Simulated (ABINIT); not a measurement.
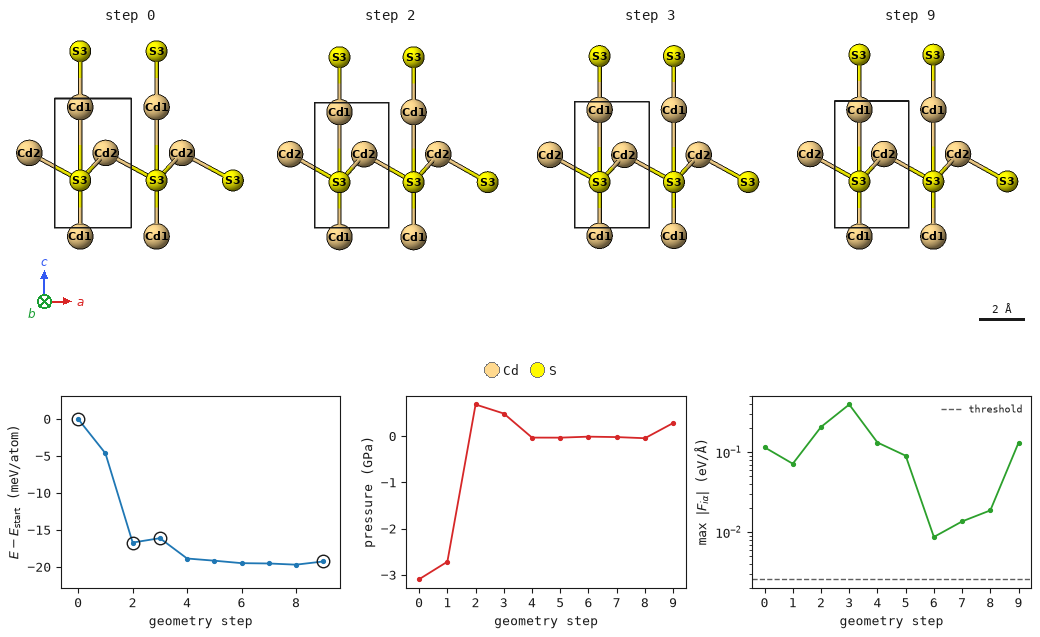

Frames of a relaxation of crystalline Cd₂S (set up in P3m1), marked on the history of the run. The picture is a ball-and-stick view of the cell of the calculation, repeated 2 × 1 × 1 with one cell outlined, seen along the b axis.

The run lets cell and atoms move.

All numbers below come from Kohn-Sham DFT of a periodic cell, PBEsol, JTH PAW PBE v2.0 in ABINIT.

Input
```
pp_dirpath "./"
pseudos "Cd.GGA_PBE-JTH.xml, S.GGA_PBE-JTH.xml"

acell 3*1.0 Angstrom
rprim
     3.9626700490     0.0000000000     0.0000000000
    -1.9813350245     3.4317729293     0.0000000000
     0.0000000000     0.0000000000     5.8091920000
ntypat 2
znucl 48 16
natom 3
typat 1 1 2
xred
     0.3333333333     0.6666666667     0.9327170000
     0.6666666667     0.3333333333     0.5787350000
     0.3333333333     0.6666666667     0.3657050000
chkprim 0
chksymtnons 0
tolsym 1.0e-6

ecut 22.0
pawecutdg 44.0
pawxcdev 0
pawovlp -1

kptopt 1
ngkpt 7 7 4
nshiftk 1
shiftk 0.0 0.0 0.0

ixc -116133

nband 19
occopt 3
tsmear 0.05 eV

nstep 100
tolvrs 1.0e-9

iomode 3
prtwf 0
prtden 0
prteig 0
prtebands 0
enunit 2
prtvol 2

ionmov 22
ntime 60
tolmxf 5.0e-5
optcell 2
dilatmx 1.08
ecutsm 0.5
```

Command:
```bash
abinit run.abi > log 2>&1
```

Question: Describe the path.

Answer: The run was cut off at its time limit before the relaxation converged, so the last structure is only a point on the way. Cd2 moves most relative to the cell: 0.014 Å along +c. By element the largest moves are Cd 0.014 Å, S 0.003 Å. The volume changes by −8.0 %, with a = b 3.963 → 3.839 Å (−3.1 %), c 5.809 → 5.698 Å (−1.9 %). Some distances before and after: Cd1–S3 3.294 → 3.223 Å, Cd2–S3 2.601 → 2.535 Å, Cd1–S3 (another image) 2.515 → 2.475 Å. The space group stays P3m1 (No. 156). After 9 geometry steps the energy has fallen by 19.3 meV per atom. The largest force component goes from 0.12 to 0.13 eV/Å. Pressure: −3.09 GPa at the start and 0.29 GPa at the end. The run took 35 min on 1 thread of Arm Neoverse V2, with other jobs on the host, peak memory 0.21 GiB. From step 0 to 2: Cd2 moves most (0.05 Å), volume −8.9 %, energy −16.7 meV per atom. From step 2 to 3: Cd1 moves most (0.06 Å), volume +1.5 %, energy +0.6 meV per atom. From step 3 to 9: Cd1 moves most (0.03 Å), volume −0.5 %, energy −3.1 meV per atom.

Limits of the set-up: without a dispersion correction the spacing of layers or molecules that only dispersion holds together is unreliable.
